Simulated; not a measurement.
```xyz
18
Lattice="5.0668 0.0000 0.0000 0.0000 8.2791 0.0000 0.0000 0.0000 6.5548" Properties=species:S:1:pos:R:3 pbc="T T T"
Ta    2.5334    0.0000    0.0000
Ta    0.0000    4.1396    0.0000
Ta    1.2667    2.0698    4.3699
Ta    3.8001    6.2094    4.3699
Ta    3.8001    2.0698    2.1849
Ta    1.2667    6.2094    2.1849
Si    0.0000    1.3103    0.0000
Si    2.5334    5.4499    0.0000
Si    3.8639    0.6552    4.3699
Si    1.3305    4.7948    4.3699
Si    1.3305    3.4844    2.1849
Si    3.8639    7.6239    2.1849
Si    2.5334    2.8292    0.0000
Si    0.0000    6.9688    0.0000
Si    3.7363    3.4844    4.3699
Si    1.2029    7.6239    4.3699
Si    1.2029    0.6552    2.1849
Si    3.7363    4.7948    2.1849
```

Space group C222; changed on purpose from its base cell (strain +0.0600 x Voigt [1, 0, 0, 0, 0, 0], atoms carried along); not relaxed (largest force 0.3 eV/Å); computed pressure about −9 GPa in this cell; computed without spin polarisation.

Level of theory: DFT r2SCAN, scalar-relativistic, plane waves, PAW.

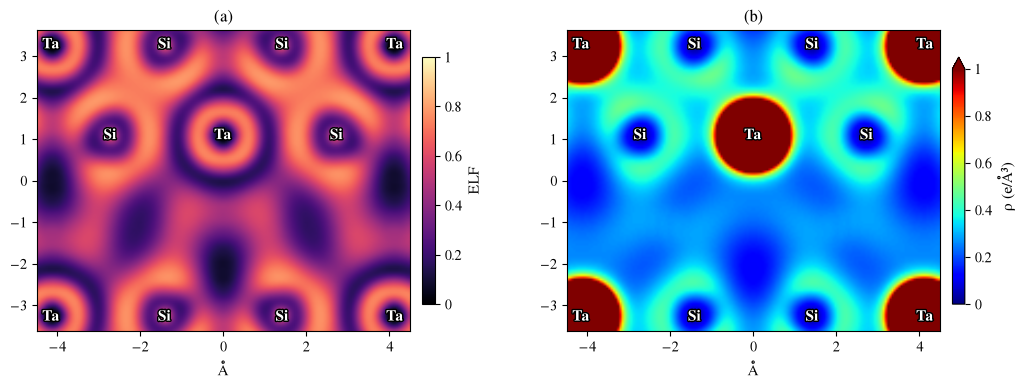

TaSi₂. (a) electron localisation function; (b) valence charge density (pseudo) on the (100) plane of the conventional cell.

Core electrons are frozen (PAW), and the valence fields are smoothed inside the atomic spheres.

What do the fields say about this system?

Answer.
- Atoms in the plane: Ta and Si.
- Si–Si (2.55 Å): ρ is about 0.39 e/Å³ halfway; the ELF peaks at about 0.75 between the atoms.
- Ta–Si (2.60 Å): the density is about 0.41 e/Å³ at the midpoint; the ELF peaks at about 0.80 in the valence shell of Si, 0.9 Å from its nucleus, and is about 0.45 at the midpoint.
- Ta–Si (2.73 Å): ρ is about 0.34 e/Å³ halfway; the ELF peaks at about 0.75 in the valence shell of Si, 1.0 Å from its nucleus, and is about 0.45 at the midpoint.
- Between the atoms the lowest density in this plane is 0.11 e/Å³.
- The features right at Ta lie inside the PAW spheres, where the map follows smoothed inner orbitals and isn't to be read closely.

Does the calculation make it a metal, or give it a gap?

Answer. It has no gap at the Fermi level at this level of theory.

Run time: the r2SCAN single point behind this (9 atoms in its input) took 3.1 min of wall time on 2 threads of Arm Neoverse N1, with a peak memory of 1.2 GiB. Launch command: `dft run input.yaml --threads 2 --pin off --max-ram 5120MiB --backend cpu --events-out ev --progress --plain --runs-dir out`. The host was shared, and the program was a development build.
